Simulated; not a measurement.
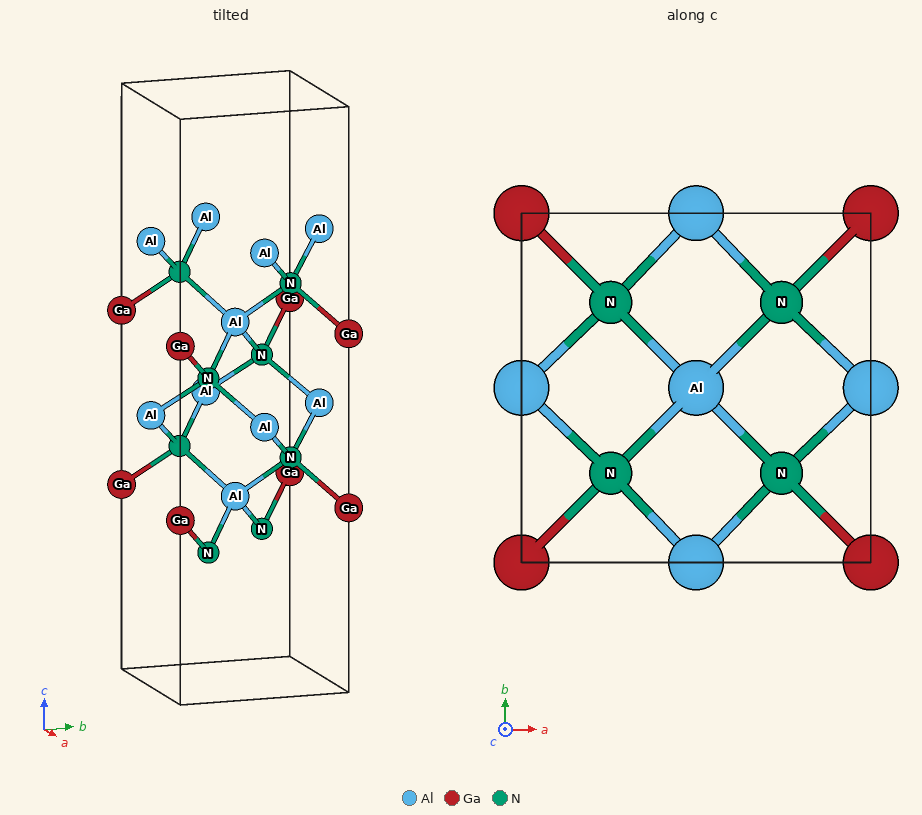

Drawn in the ball-and-stick manner and seen slightly off an axis and along the c axis. The parallelepiped is the simulation cell. Cell: a = 4.401 Å, b = 4.401 Å, c = 14.802 Å, α = 90.00°, β = 90.00°, γ = 90.00°.

Describe the arrangement of the atoms.

- Its composition is Al$_{3}$GaN$_{4}$.
- In the cell are 6 Al, 2 Ga, 8 N, which makes 2 formula units.
- Ga is linked to four N in a tetrahedral arrangement at about 1.9 Å.
- Within bonding distance, the neighbour counts come to Al 2 to 4 (mean 3.3) and N 2 to 4 (mean 3.5).
- The contacts within bonding distance build Al3GaN4 layers parallel to (001).

Origin of the cell: a structure listed in the Materials Project. The crystal was then opened or pressed together across a cut. It was run through an electronic-structure code as a DFT input.

At this level of theory the run's own cell isn't at rest (forces up to 2.2 eV/Å), so its distances can differ from those at equilibrium, the more so the softer the solid.

Time and hardware: the r2SCAN single point behind this (16 atoms in its input) took 56 s (wall time) on 2 threads of Arm Neoverse V2, with a peak memory of 1.1 GiB. The host was shared with other jobs. The program was a development build.
